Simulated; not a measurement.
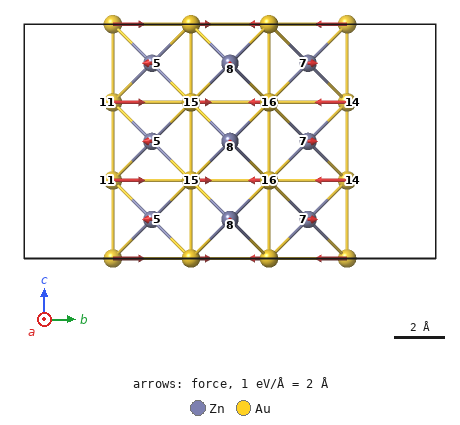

Starting geometry of a wire of composition ZnAu with the computed forces as red arrows. The picture is a ball-and-stick view of the 3 repeat of the cell, with the vacuum cut short, seen along the a axis.

Case: wire along [0 0 1], 16 atoms a period.

Theory: DFT PBE, scalar-relativistic, plane waves, PAW.

The input:
```yaml
crystal:
  lattice:
    - [18.6, 0.0, 0.0]
    - [0.0, 18.9, 0.0]
    - [0.0, 0.0, 3.1866968921]
  atoms:
    - { symbol: Zn, position: [0.2430083152, 0.5, 0.5] }
    - { symbol: Zn, position: [0.4143361051, 0.3313916988, 0.5] }
    - { symbol: Zn, position: [0.4143361051, 0.5, 0.5] }
    - { symbol: Zn, position: [0.4143361051, 0.6686083012, 0.5] }
    - { symbol: Zn, position: [0.5856638949, 0.3313916988, 0.5] }
    - { symbol: Zn, position: [0.5856638949, 0.5, 0.5] }
    - { symbol: Zn, position: [0.5856638949, 0.6686083012, 0.5] }
    - { symbol: Zn, position: [0.7569916848, 0.5, 0.5] }
    - { symbol: Au, position: [0.3286722101, 0.4156958494, 0.0] }
    - { symbol: Au, position: [0.3286722101, 0.5843041506, 0.0] }
    - { symbol: Au, position: [0.5, 0.2470875482, 0.0] }
    - { symbol: Au, position: [0.5, 0.4156958494, 0.0] }
    - { symbol: Au, position: [0.5, 0.5843041506, 0.0] }
    - { symbol: Au, position: [0.5, 0.7529124518, 0.0] }
    - { symbol: Au, position: [0.6713277899, 0.4156958494, 0.0] }
    - { symbol: Au, position: [0.6713277899, 0.5843041506, 0.0] }
basis:
  ecutwfc: 420
kpoints:
  mp_grid: { grid: [1, 1, 10] }
hamiltonian:
  xc: pbe
scf:
  occupations: { method: gaussian, width: 0.05 }
output:
  forces: true
  stress: true
  eigenvalues: true
  populations: true
  write_density: true
  write_potential: true
  elf: true
  volumetric_format: npy
relax:
  adjacent_minimum: "off"
  f_tol: 0.02
  max_steps: 45
  cell: { fix: [a, b, alpha, beta, gamma], stress_tol: 0.03 }
```

Launched with:
```bash
dft run input.yaml --threads 4 --pin off --max-ram 9216MiB --backend cpu --events-out ev --progress --plain --runs-dir out
```

> What follows when this structure is relaxed?

It isn't relaxed: the largest force vector, on Au atoms, is 0.67 eV/Å. The final displacements have little in common with the starting forces (cosine between the two patterns 0.21). The largest moves relative to the structure's centre, 0.46 Å, are those of Au9, Au10, Au15 and Au16. Largest moves by element: Au 0.46 Å, Zn 0.42 Å. Along the periodic axis the drawn cell goes c 9.560 → 8.148 Å (−14.8 %). Among the contacts that change: Au10–Au10 3.187 → 2.716 Å, Zn1–Zn1 3.187 → 2.716 Å, Au10–Au13 3.187 → 3.505 Å, Zn1–Zn3 3.187 → 2.959 Å. Among the angles between lasting bonds that change: Au9–Zn1–Au10 70.5° → 92.0°, Au9–Zn1–Au10 109.5° → 122.6°, Au13–Zn4–Au14 109.5° → 97.4°. After 7 accepted moves (9 points after the start) the energy has fallen by 1.913 eV per cell of the calculation. The largest force component goes from 0.67 to 0.0034 eV/Å. The line search rejected the trial step at point 5 of the run, counted from 0. The SCF was repeated once at an unchanged geometry on a basis and grid sized afresh for the cell, which shifted the energy by 16.0 meV per cell of the calculation at most. Cost: 6.4 min on 4 threads of Arm Neoverse V2, with other jobs on the host, peak memory 3.6 GiB.
